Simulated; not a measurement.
# Run report: Ge$_{2}$H, geometry relaxation (part 3 of 3)

Ge$_{2}$H (slab, 36 atoms in the cell); DFT PBE+D3(BJ), scalar-relativistic, plane waves, PAW, no spin polarisation; cutoff 420 eV, 3×3×1 k-mesh, Gaussian smearing of 0.1 eV. The structure derives from an entry of the Crystallography Open Database. The input holds or restrains some coordinates. It belongs to a series of runs on one base structure; here: clean slab, lower planes held.

Output, continued
```
--- Relaxed structure (5 steps of the walk, 5 accepted, 0 SCFs on fresh bases) ---
  F+E_penalty+E_count = -103271.56752818 eV   max|allowed force component| = 2.814e-2 eV/Å
  atoms:
    - { symbol: Ge, position: [0.49999999999999994, 0.24999999999999997, 0.3487223879] }
    - { symbol: Ge, position: [0.49999999999999994, 0.7499999999999999, 0.3487223879] }
    - { symbol: Ge, position: [0.0, 0.24999999999999997, 0.3487223879] }
    - { symbol: Ge, position: [0.0, 0.7499999999999999, 0.3487223879] }
    - { symbol: Ge, position: [0.49999999999999994, 0.49999999999999994, 0.4046557879] }
    - { symbol: Ge, position: [0.49999999999999994, 0.0, 0.4046557879] }
    - { symbol: Ge, position: [0.0, 0.49999999999999994, 0.4046557879] }
    - { symbol: Ge, position: [0.0, 0.0, 0.4046557879] }
    - { symbol: Ge, position: [0.7499999999999999, 0.49999999999999994, 0.4605891879] }
    - { symbol: Ge, position: [0.7499999999999999, 0.0, 0.4605891879] }
    - { symbol: Ge, position: [0.24999999999999997, 0.49999999999999994, 0.4605891879] }
    - { symbol: Ge, position: [0.24999999999999997, 0.0, 0.4605891879] }
    - { symbol: Ge, position: [0.7499999999999999, 0.7499999999999999, 0.5134830906587495] }
    - { symbol: Ge, position: [0.7499999999999999, 0.24999999999999997, 0.5134830906587495] }
    - { symbol: Ge, position: [0.24999999999999997, 0.7499999999999999, 0.5191326679925684] }
    - { symbol: Ge, position: [0.24999999999999997, 0.24999999999999997, 0.5191326679925684] }
    - { symbol: Ge, position: [-0.010327627514981954, 0.7499999999999999, 0.5730649662930333] }
    - { symbol: Ge, position: [-0.010327627514981954, 0.24999999999999997, 0.5730649662930333] }
    - { symbol: Ge, position: [0.5103276275149818, 0.7499999999999999, 0.5730649662930333] }
    - { symbol: Ge, position: [0.5103276275149818, 0.24999999999999997, 0.5730649662930333] }
    - { symbol: Ge, position: [0.9071269779789802, 1.9115581793723162e-34, 0.6223561024556089] }
    - { symbol: Ge, position: [0.9071269779789802, 0.49999999999999994, 0.6223561024556089] }
    - { symbol: Ge, position: [0.5928730220210197, -1.9115581793723162e-34, 0.6223561024556089] }
    - { symbol: Ge, position: [0.5928730220210197, 0.49999999999999994, 0.6223561024556089] }
    - { symbol: H, position: [0.35034961485005567, 0.24999999999999997, 0.31129366435977845] }
    - { symbol: H, position: [0.35034961485005567, 0.7499999999999999, 0.31129366435977845] }
    - { symbol: H, position: [0.8474963095457391, 0.24999999999999997, 0.31253920546760294] }
    - { symbol: H, position: [0.8474963095457391, 0.7499999999999999, 0.31253920546760294] }
    - { symbol: H, position: [0.6525036904542608, 0.24999999999999997, 0.31253920546760294] }
    - { symbol: H, position: [0.6525036904542608, 0.7499999999999999, 0.31253920546760294] }
    - { symbol: H, position: [0.1496503851499443, 0.24999999999999997, 0.31129366435977845] }
    - { symbol: H, position: [0.1496503851499443, 0.7499999999999999, 0.31129366435977845] }
    - { symbol: H, position: [0.9713773880527871, -2.8673372690584744e-34, 0.6799048265242392] }
    - { symbol: H, position: [0.9713773880527871, 0.49999999999999994, 0.6799048265242392] }
    - { symbol: H, position: [0.5286226119472128, -2.628392496636935e-34, 0.6799048265242392] }
    - { symbol: H, position: [0.5286226119472128, 0.49999999999999994, 0.6799048265242392] }
```

Trajectory as extended XYZ (Å, eV, eV/Å), 5 frames, from step=1 to step=5
```
36
Lattice="8.0601 0.0000 0.0000 0.0000 8.0601 0.0000 0.0000 0.0000 25.4740" Properties=species:S:1:pos:R:3:forces:R:3 step=1 energy=-103270.99166
Ge    4.0301    2.0150    8.8833   -0.1385   0.0000   0.5414
Ge    4.0301    6.0451    8.8833   -0.1385   0.0000   0.5414
Ge    0.0000    2.0150    8.8833    0.1385   0.0000   0.5414
Ge    0.0000    6.0451    8.8833    0.1385   0.0000   0.5414
Ge    4.0301    4.0301   10.3082    0.1743   0.0000  -0.1292
Ge    4.0301    0.0000   10.3082    0.1743   0.0000  -0.1292
Ge    0.0000    4.0301   10.3082   -0.1743   0.0000  -0.1292
Ge    0.0000    0.0000   10.3082   -0.1743   0.0000  -0.1292
Ge    6.0451    4.0301   11.7330    0.0000   0.0000   0.0257
Ge    6.0451    0.0000   11.7330    0.0000   0.0000   0.0257
Ge    2.0150    4.0301   11.7330    0.0000   0.0000  -0.0568
Ge    2.0150    0.0000   11.7330    0.0000   0.0000  -0.0568
Ge    6.0451    6.0451   13.1579    0.0000   0.0000  -0.4266
Ge    6.0451    2.0150   13.1579    0.0000   0.0000  -0.4266
Ge    2.0150    6.0451   13.1579    0.0000   0.0000   0.2596
Ge    2.0150    2.0150   13.1579    0.0000   0.0000   0.2596
Ge    0.0000    6.0451   14.5827   -0.8824   0.0000   1.0064
Ge    0.0000    2.0150   14.5827   -0.8824   0.0000   1.0064
Ge    4.0301    6.0451   14.5827    0.8824   0.0000   1.0064
Ge    4.0301    2.0150   14.5827    0.8824   0.0000   1.0064
Ge    7.3351    0.0000   16.0076    0.1230   0.0000  -0.9140
Ge    7.3351    4.0301   16.0076    0.1230   0.0000  -0.9140
Ge    4.7551    0.0000   16.0076   -0.1230   0.0000  -0.9140
Ge    4.7551    4.0301   16.0076   -0.1230   0.0000  -0.9140
H     2.7808    2.0150    8.0000    0.0323   0.0000  -0.1998
H     2.7808    6.0451    8.0000    0.0323   0.0000  -0.1998
H     6.8109    2.0150    8.0000    0.0151   0.0000  -0.1546
H     6.8109    6.0451    8.0000    0.0151   0.0000  -0.1546
H     5.2793    2.0150    8.0000   -0.0151   0.0000  -0.1546
H     5.2793    6.0451    8.0000   -0.0151   0.0000  -0.1546
H     1.2492    2.0150    8.0000   -0.0323   0.0000  -0.1998
H     1.2492    6.0451    8.0000   -0.0323   0.0000  -0.1998
H     7.8655    0.0000   17.4740    0.0277   0.0000  -0.0512
H     7.8655    4.0301   17.4740    0.0277   0.0000  -0.0512
H     4.2247    0.0000   17.4740   -0.0277   0.0000  -0.0512
H     4.2247    4.0301   17.4740   -0.0277   0.0000  -0.0512
36
Lattice="8.0601 0.0000 0.0000 0.0000 8.0601 0.0000 0.0000 0.0000 25.4740" Properties=species:S:1:pos:R:3:forces:R:3 step=2 energy=-103271.48500
Ge    4.0301    2.0150    8.8833   -0.1320   0.0000   0.2268
Ge    4.0301    6.0451    8.8833   -0.1320   0.0000   0.2268
Ge    0.0000    2.0150    8.8833    0.1320   0.0000   0.2268
Ge    0.0000    6.0451    8.8833    0.1320   0.0000   0.2268
Ge    4.0301    4.0301   10.3082    0.1067   0.0000  -0.1711
Ge    4.0301    0.0000   10.3082    0.1067   0.0000  -0.1711
Ge    0.0000    4.0301   10.3082   -0.1067   0.0000  -0.1711
Ge    0.0000    0.0000   10.3082   -0.1067   0.0000  -0.1711
Ge    6.0451    4.0301   11.7330    0.0000   0.0000  -0.4087
Ge    6.0451    0.0000   11.7330    0.0000   0.0000  -0.4087
Ge    2.0150    4.0301   11.7330    0.0000   0.0000   0.5620
Ge    2.0150    0.0000   11.7330    0.0000   0.0000   0.5620
Ge    6.0451    6.0451   13.0901    0.0000   0.0000  -0.1364
Ge    6.0451    2.0150   13.0901    0.0000   0.0000  -0.1364
Ge    2.0150    6.0451   13.2546    0.0000   0.0000  -0.1228
Ge    2.0150    2.0150   13.2546    0.0000   0.0000  -0.1228
Ge   -0.0992    6.0451   14.6281    0.2519   0.0000  -0.4908
Ge   -0.0992    2.0150   14.6281    0.2519   0.0000  -0.4908
Ge    4.1293    6.0451   14.6281   -0.2519   0.0000  -0.4908
Ge    4.1293    2.0150   14.6281   -0.2519   0.0000  -0.4908
Ge    7.3085    0.0000   15.8191   -0.0529   0.0000   0.5298
Ge    7.3085    4.0301   15.8191   -0.0529   0.0000   0.5298
Ge    4.7817    0.0000   15.8191    0.0529   0.0000   0.5298
Ge    4.7817    4.0301   15.8191    0.0529   0.0000   0.5298
H     2.8265    2.0150    7.9275   -0.0240   0.0000   0.0096
H     2.8265    6.0451    7.9275   -0.0240   0.0000   0.0096
H     6.8394    2.0150    7.9530   -0.0445   0.0000   0.0038
H     6.8394    6.0451    7.9530   -0.0445   0.0000   0.0038
H     5.2508    2.0150    7.9530    0.0445   0.0000   0.0038
H     5.2508    6.0451    7.9530    0.0445   0.0000   0.0038
H     1.2035    2.0150    7.9275    0.0240   0.0000   0.0096
H     1.2035    6.0451    7.9275    0.0240   0.0000   0.0096
H     7.8568    0.0000   17.2809   -0.0807   0.0000  -0.0539
H     7.8568    4.0301   17.2809   -0.0807   0.0000  -0.0539
H     4.2334    0.0000   17.2809    0.0807   0.0000  -0.0539
H     4.2334    4.0301   17.2809    0.0807   0.0000  -0.0539
36
Lattice="8.0601 0.0000 0.0000 0.0000 8.0601 0.0000 0.0000 0.0000 25.4740" Properties=species:S:1:pos:R:3:forces:R:3 step=3 energy=-103271.50907
Ge    4.0301    2.0150    8.8833   -0.0072   0.0000   0.1108
Ge    4.0301    6.0451    8.8833   -0.0072   0.0000   0.1108
Ge    0.0000    2.0150    8.8833    0.0072   0.0000   0.1108
Ge    0.0000    6.0451    8.8833    0.0072   0.0000   0.1108
Ge    4.0301    4.0301   10.3082    0.0902   0.0000  -0.1802
Ge    4.0301    0.0000   10.3082    0.0902   0.0000  -0.1802
Ge    0.0000    4.0301   10.3082   -0.0902   0.0000  -0.1802
Ge    0.0000    0.0000   10.3082   -0.0902   0.0000  -0.1802
Ge    6.0451    4.0301   11.7330    0.0000   0.0000  -0.5110
Ge    6.0451    0.0000   11.7330    0.0000   0.0000  -0.5110
Ge    2.0150    4.0301   11.7330    0.0000   0.0000   0.4267
Ge    2.0150    0.0000   11.7330    0.0000   0.0000   0.4267
Ge    6.0451    6.0451   13.0763    0.0000   0.0000   0.0315
Ge    6.0451    2.0150   13.0763    0.0000   0.0000   0.0315
Ge    2.0150    6.0451   13.2311    0.0000   0.0000  -0.0144
Ge    2.0150    2.0150   13.2311    0.0000   0.0000  -0.0144
Ge   -0.0904    6.0451   14.6024    0.1032   0.0000  -0.0867
Ge   -0.0904    2.0150   14.6024    0.1032   0.0000  -0.0867
Ge    4.1204    6.0451   14.6024   -0.1032   0.0000  -0.0867
Ge    4.1204    2.0150   14.6024   -0.1032   0.0000  -0.0867
Ge    7.3172    0.0000   15.8483   -0.3542   0.0000  -0.4110
Ge    7.3172    4.0301   15.8483   -0.3542   0.0000  -0.4110
Ge    4.7730    0.0000   15.8483    0.3542   0.0000  -0.4110
Ge    4.7730    4.0301   15.8483    0.3542   0.0000  -0.4110
H     2.8255    2.0150    7.9242    0.0197   0.0000   0.0207
H     2.8255    6.0451    7.9242    0.0197   0.0000   0.0207
H     6.8146    2.0150    7.9614    0.1622   0.0000   0.1045
H     6.8146    6.0451    7.9614    0.1622   0.0000   0.1045
H     5.2756    2.0150    7.9614   -0.1622   0.0000   0.1045
H     5.2756    6.0451    7.9614   -0.1622   0.0000   0.1045
H     1.2046    2.0150    7.9242   -0.0197   0.0000   0.0207
H     1.2046    6.0451    7.9242   -0.0197   0.0000   0.0207
H     7.7495    0.0000   17.3069    0.2277   0.0000   0.4754
H     7.7495    4.0301   17.3069    0.2277   0.0000   0.4754
H     4.3407    0.0000   17.3069   -0.2277   0.0000   0.4754
H     4.3407    4.0301   17.3069   -0.2277   0.0000   0.4754
36
Lattice="8.0601 0.0000 0.0000 0.0000 8.0601 0.0000 0.0000 0.0000 25.4740" Properties=species:S:1:pos:R:3:forces:R:3 step=4 energy=-103271.56751
Ge    4.0301    2.0150    8.8833   -0.1275   0.0000   0.2312
Ge    4.0301    6.0451    8.8833   -0.1275   0.0000   0.2312
Ge    0.0000    2.0150    8.8833    0.1275   0.0000   0.2312
Ge    0.0000    6.0451    8.8833    0.1275   0.0000   0.2312
Ge    4.0301    4.0301   10.3082    0.1049   0.0000  -0.1798
Ge    4.0301    0.0000   10.3082    0.1049   0.0000  -0.1798
Ge    0.0000    4.0301   10.3082   -0.1049   0.0000  -0.1798
Ge    0.0000    0.0000   10.3082   -0.1049   0.0000  -0.1798
Ge    6.0451    4.0301   11.7330    0.0000   0.0000  -0.4834
Ge    6.0451    0.0000   11.7330    0.0000   0.0000  -0.4834
Ge    2.0150    4.0301   11.7330    0.0000   0.0000   0.3816
Ge    2.0150    0.0000   11.7330    0.0000   0.0000   0.3816
Ge    6.0451    6.0451   13.0805    0.0000   0.0000  -0.0164
Ge    6.0451    2.0150   13.0805    0.0000   0.0000  -0.0164
Ge    2.0150    6.0451   13.2244    0.0000   0.0000   0.0087
Ge    2.0150    2.0150   13.2244    0.0000   0.0000   0.0087
Ge   -0.0832    6.0451   14.5982   -0.0057   0.0000  -0.0282
Ge   -0.0832    2.0150   14.5982   -0.0057   0.0000  -0.0282
Ge    4.1133    6.0451   14.5982    0.0057   0.0000  -0.0282
Ge    4.1133    2.0150   14.5982    0.0057   0.0000  -0.0282
Ge    7.3116    0.0000   15.8539   -0.0262   0.0000   0.0266
Ge    7.3116    4.0301   15.8539   -0.0262   0.0000   0.0266
Ge    4.7786    0.0000   15.8539    0.0262   0.0000   0.0266
Ge    4.7786    4.0301   15.8539    0.0262   0.0000   0.0266
H     2.8239    2.0150    7.9299   -0.0033   0.0000   0.0022
H     2.8239    6.0451    7.9299   -0.0033   0.0000   0.0022
H     6.8309    2.0150    7.9616   -0.0058   0.0000   0.0028
H     6.8309    6.0451    7.9616   -0.0058   0.0000   0.0028
H     5.2593    2.0150    7.9616    0.0058   0.0000   0.0028
H     5.2593    6.0451    7.9616    0.0058   0.0000   0.0028
H     1.2062    2.0150    7.9299    0.0033   0.0000   0.0022
H     1.2062    6.0451    7.9299    0.0033   0.0000   0.0022
H     7.8294    0.0000   17.3199    0.0043   0.0000  -0.0001
H     7.8294    4.0301   17.3199    0.0043   0.0000  -0.0001
H     4.2608    0.0000   17.3199   -0.0043   0.0000  -0.0001
H     4.2608    4.0301   17.3199   -0.0043   0.0000  -0.0001
36
Lattice="8.0601 0.0000 0.0000 0.0000 8.0601 0.0000 0.0000 0.0000 25.4740" Properties=species:S:1:pos:R:3:forces:R:3 step=5 energy=-103271.56753
Ge    4.0301    2.0150    8.8833   -0.1275   0.0000   0.2313
Ge    4.0301    6.0451    8.8833   -0.1275   0.0000   0.2313
Ge    0.0000    2.0150    8.8833    0.1275   0.0000   0.2313
Ge    0.0000    6.0451    8.8833    0.1275   0.0000   0.2313
Ge    4.0301    4.0301   10.3082    0.1050   0.0000  -0.1799
Ge    4.0301    0.0000   10.3082    0.1050   0.0000  -0.1799
Ge    0.0000    4.0301   10.3082   -0.1050   0.0000  -0.1799
Ge    0.0000    0.0000   10.3082   -0.1050   0.0000  -0.1799
Ge    6.0451    4.0301   11.7330    0.0000   0.0000  -0.4834
Ge    6.0451    0.0000   11.7330    0.0000   0.0000  -0.4834
Ge    2.0150    4.0301   11.7330    0.0000   0.0000   0.3816
Ge    2.0150    0.0000   11.7330    0.0000   0.0000   0.3816
Ge    6.0451    6.0451   13.0805    0.0000   0.0000  -0.0165
Ge    6.0451    2.0150   13.0805    0.0000   0.0000  -0.0165
Ge    2.0150    6.0451   13.2244    0.0000   0.0000   0.0085
Ge    2.0150    2.0150   13.2244    0.0000   0.0000   0.0085
Ge   -0.0832    6.0451   14.5982   -0.0057   0.0000  -0.0281
Ge   -0.0832    2.0150   14.5982   -0.0057   0.0000  -0.0281
Ge    4.1133    6.0451   14.5982    0.0057   0.0000  -0.0281
Ge    4.1133    2.0150   14.5982    0.0057   0.0000  -0.0281
Ge    7.3116    0.0000   15.8539   -0.0264   0.0000   0.0265
Ge    7.3116    4.0301   15.8539   -0.0264   0.0000   0.0265
Ge    4.7786    0.0000   15.8539    0.0264   0.0000   0.0265
Ge    4.7786    4.0301   15.8539    0.0264   0.0000   0.0265
H     2.8239    2.0150    7.9299   -0.0031   0.0000   0.0020
H     2.8239    6.0451    7.9299   -0.0031   0.0000   0.0020
H     6.8309    2.0150    7.9616   -0.0053   0.0000   0.0027
H     6.8309    6.0451    7.9616   -0.0053   0.0000   0.0027
H     5.2593    2.0150    7.9616    0.0053   0.0000   0.0027
H     5.2593    6.0451    7.9616    0.0053   0.0000   0.0027
H     1.2062    2.0150    7.9299    0.0031   0.0000   0.0020
H     1.2062    6.0451    7.9299    0.0031   0.0000   0.0020
H     7.8294    0.0000   17.3199    0.0049   0.0000   0.0004
H     7.8294    4.0301   17.3199    0.0049   0.0000   0.0004
H     4.2608    0.0000   17.3199   -0.0049   0.0000   0.0004
H     4.2608    4.0301   17.3199   -0.0049   0.0000   0.0004
```

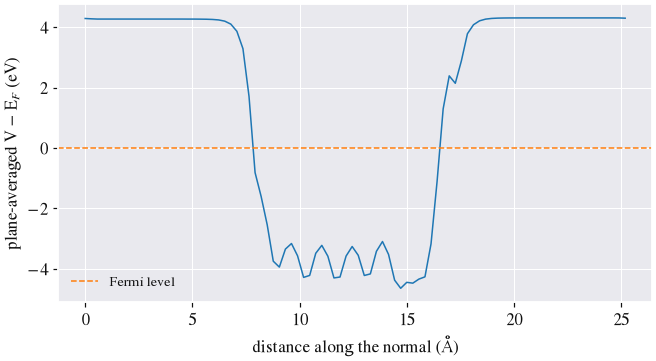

*Plane average of the electrostatic potential energy of an electron across the cell, from the Fermi level.*

The vacuum level lies 4.31 eV above the Fermi level on the upper side and 4.27 eV on the lower.

Key numbers

- outcome: converged under the restraints of the input
- electrons treated: 348
- free energy: −103271.5675 eV
- vacuum level above the Fermi level, top face: 4.31 eV
- vacuum level above the Fermi level, bottom face: 4.27 eV
- Fermi energy: 0.025 eV
- gap on the k-point mesh: 0.93 eV
- final volume: 1654.94 Å³
- vacuum level above the Fermi level (upper face): 4.31 eV
- largest force (length of the vector) at the end, held atoms and coordinates included: 0.483 eV/Å
- hardware: 8 threads of Arm Neoverse V2, 24 GiB of memory available, shared host
- wall time: 1.7 min (CPU time 13 min)
- peak memory: 5.3 GiB
